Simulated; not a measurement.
## YPt3: 5 runs along one coordinate

System: YPt3 (Pm-3m, 4 atoms in the cell).
Method: DFT PBEsol, scalar-relativistic, plane waves, PAW, no spin polarisation.

The 5 runs differ only in the geometry, by an even scaling of the cell at fixed fractional positions. The structure derives from an entry of the Crystallography Open Database.

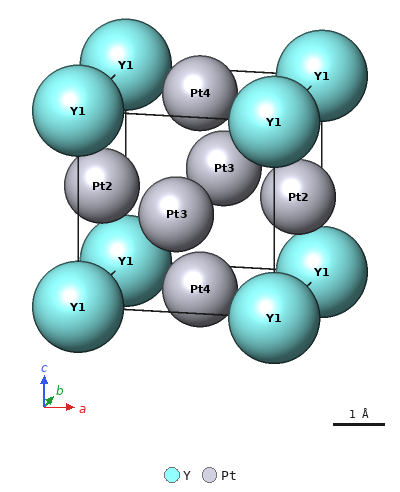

Figure 1. The structure of run 3 (spheres-only view of the cell of the calculation, seen slightly off an axis; atoms are numbered from 1 in the order of the input). An atom can appear more than once, as a periodic image.

**Input of run 3**
```yaml
crystal:
  lattice:
    - [4.0208411811, 0.0, 0.0]
    - [0.0, 4.0208411811, 0.0]
    - [0.0, 0.0, 4.0208411811]
  atoms:
    - { symbol: "Y", position: [0.0, 0.0, 0.0] }
    - { symbol: Pt, position: [0.0, 0.5, 0.5] }
    - { symbol: Pt, position: [0.5, 0.0, 0.5] }
    - { symbol: Pt, position: [0.5, 0.5, 0.0] }
basis:
  ecutwfc: 420
kpoints:
  mp_grid: { grid: [10, 10, 10] }
hamiltonian:
  xc: pbesol
scf:
  occupations: { method: gaussian, width: 0.1 }
output:
  forces: true
  stress: true
  eigenvalues: true
```

Command:
```bash
dft run input.yaml --threads 1 --pin off --max-ram 2560MiB --backend cpu --events-out ev --progress --plain --runs-dir out
```

Lattice vectors (Å) and fractional positions of run 3:
```
   4.020841    0.000000    0.000000
   0.000000    4.020841    0.000000
   0.000000    0.000000    4.020841
Y   0.000000  0.000000  0.000000
Pt  0.000000  0.500000  0.500000
Pt  0.500000  0.000000  0.500000
Pt  0.500000  0.500000  0.000000
```

Run 2 differs from it as follows:
```diff
-    - [4.0208411811, 0.0, 0.0]
-    - [0.0, 4.0208411811, 0.0]
-    - [0.0, 0.0, 4.0208411811]
+    - [3.9789543727, 0.0, 0.0]
+    - [0.0, 3.9789543727, 0.0]
+    - [0.0, 0.0, 3.9789543727]
```

**Results, with one run withheld**

```tsv
run	volume per atom (Å³)	free energy per atom, from the lowest run given (meV)	pressure (GPa)
1	15.246	91.97	23.51
2	15.749	?	?
3	16.251	1.16	6.46
4	17.257	0.00	−5.37
5	18.429	75.72	−14.65
```

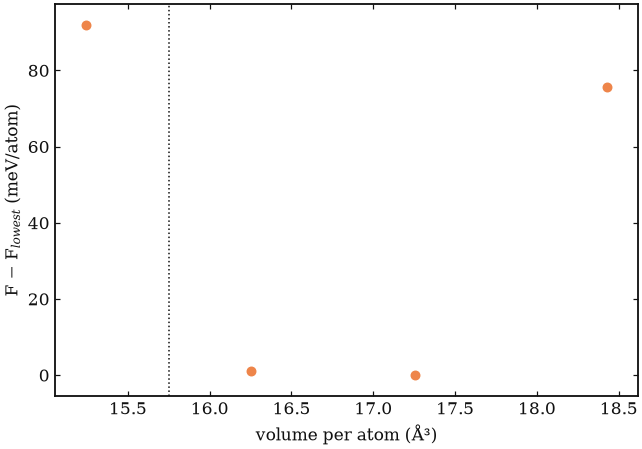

Figure 2. Free energy per atom of the runs given; the dotted line marks run 2.

Estimate the energy of run 2 from the others.

A quadratic polynomial in V^(−2/3) (the Birch–Murnaghan form), fitted to the 4 runs given, misses them by at most 0.83 meV per atom. With x = V^(−2/3) − 0.15289 Å⁻², it reads F = −8.6624 + 626.86 x + 9.915e+05 x² (meV per atom). At run 2 it gives 34.23 meV per atom, and the run itself gives 33.23. The slope of the fit gives a pressure −dF/dV of 14.10 GPa there, and the run prints 14.22 GPa. The two needn't agree exactly: the fit is approximate, and the printed stress carries an error of its own. The fit has its minimum at 16.780 Å³ per atom, where V d²F/dV² gives 196 GPa: the bulk modulus at this level, since symmetry fixes the shape and the positions.

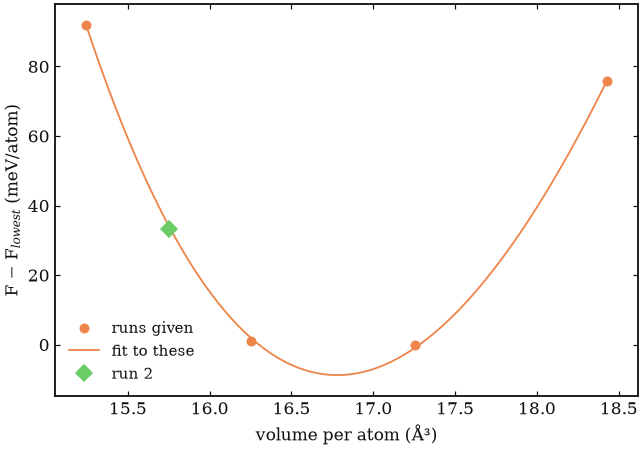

Figure 3. The fit and the withheld run.

**Output, shortened to warnings, some set-up lines, iterations and results (run 2)**
```
Basis set: ecut = 420 eV, 1237 PW (Γ), exchange–correlation on 54×54×54 points (8 copies of the dense FFT grid, shifted against one another)
Symmetry: 48 space group operations
k-points: 56 of 1000
Initial density: superposition of atomic densities (neutral atoms: chi_scale 0, normalization atom), corrected by the library's trained network
[...]
SCF iter   1: F=—  HF=-40950.346045 eV  |F-HF|=—  |Δ(HF+E_count)|=         —  Δρ=7.84e-3  dr2=4.93e-2  ethr=1.77e-3  ⟨swp⟩=5.4  Hψ=7438  notcnv=0
SCF iter   2: F=—  HF=-40950.338430 eV  |F-HF|=—  |Δ(HF+E_count)|=   7.62e-3  Δρ=2.45e-3  dr2=3.51e-3  ethr=7.58e-5  ⟨swp⟩=2.3  Hψ=3376  notcnv=0
SCF iter   3: F=—  HF=-40950.337960 eV  |F-HF|=—  |Δ(HF+E_count)|=   4.70e-4  Δρ=1.06e-3  dr2=5.53e-4  ethr=5.41e-6  ⟨swp⟩=2.2  Hψ=3080  notcnv=0
SCF iter   4: F=—  HF=-40950.337863 eV  |F-HF|=—  |Δ(HF+E_count)|=   9.65e-5  Δρ=1.67e-4  dr2=3.77e-5  ethr=8.51e-7  ⟨swp⟩=2.0  Hψ=3194  notcnv=0
SCF iter   5: F=—  HF=-40950.337871 eV  |F-HF|=—  |Δ(HF+E_count)|=   7.56e-6  Δρ=4.08e-5  dr2=9.86e-7  ethr=5.80e-8  ⟨swp⟩=2.0  Hψ=2970  notcnv=0
SCF iter   6: F=-40950.337871 eV  HF=-40950.337871 eV  |F-HF|=4.14e-8  |Δ(HF+E_count)|=   2.23e-7  Δρ=1.13e-5  dr2=7.56e-8  ethr=1.54e-10  ⟨swp⟩=7.2  Hψ=8462  notcnv=0
SCF 1 converged in 6 iterations: F = -40950.337871 eV  dr2 = 7.56e-8
SCF converged after 6 iterations
Free energy (F): -40950.337871 eV
Harris-Foulkes:  -40950.337871 eV  (|F-HF|=4.14e-8)
Internal energy: -40950.324511 eV  (E = F + TS)
E sigma→0 (E₀):  -40950.331191 eV
Entropy (-TS):   -0.013360 eV (-3.340 meV/atom)
Fermi energy:    21.562997 eV
--- Per-component energies (eV) ---
  E_band       = -454.558331
  E_kinetic    = 2236.202791
  E_local      = -5196.332633  (includes V_loc(G=0)·N_el)
  E_nonlocal   = 659.990952
  E_hartree    = 1946.337341
  E_xc         = -960.715421
  E_vxc        = -1115.959476  (∫ρ·V_xc dr)
  E_paw        = -30724.019799  (= ΣΔE_a)
  E_vpaw       = -931.117942  (= ΣTr[D̂ρ^β])
  E_aug_tail   = 0.000565  (compensation charges beyond the density's cutoff)
  E_ewald      = -8912.798024
  E_core_change = 1.009716  (= ΣΔE_core)
  E_smearing   = -0.013360  (= −TS)
  E_closure    = -0.000000  (closes the sum)
  Σ components = -40950.337871   (vs F -40950.337871, Δ=0.00e0)
--- Forces (eV/Å), atoms counted from 1 ---
  atom   1  Y      0.00000000     0.00000000    -0.00000000
  atom   2  Pt     0.00000000    -0.00000000    -0.00000000
  atom   3  Pt     0.00000000    -0.00000000    -0.00000000
  atom   4  Pt    -0.00000000    -0.00000000    -0.00000000
  max |Σ_I F_I| component: 1.00e-28 eV/Å
--- Stress (GPa, compression-positive) ---
       14.215270      -0.000000       0.000000
        0.000000      14.215270       0.000000
        0.000000       0.000000      14.215270
  P = ⅓ Tr σ = 14.2153 GPa (142.153 kbar)
```

Notes: Spin–orbit coupling is left out, which matters for Pt.

Cost: 4 timed runs behind this (PBEsol single point; inputs of 4 atoms) took 7.1 to 7.5 s of wall time each, on one thread of Arm Neoverse V1. The hosts were shared with other jobs. The program was a development build.
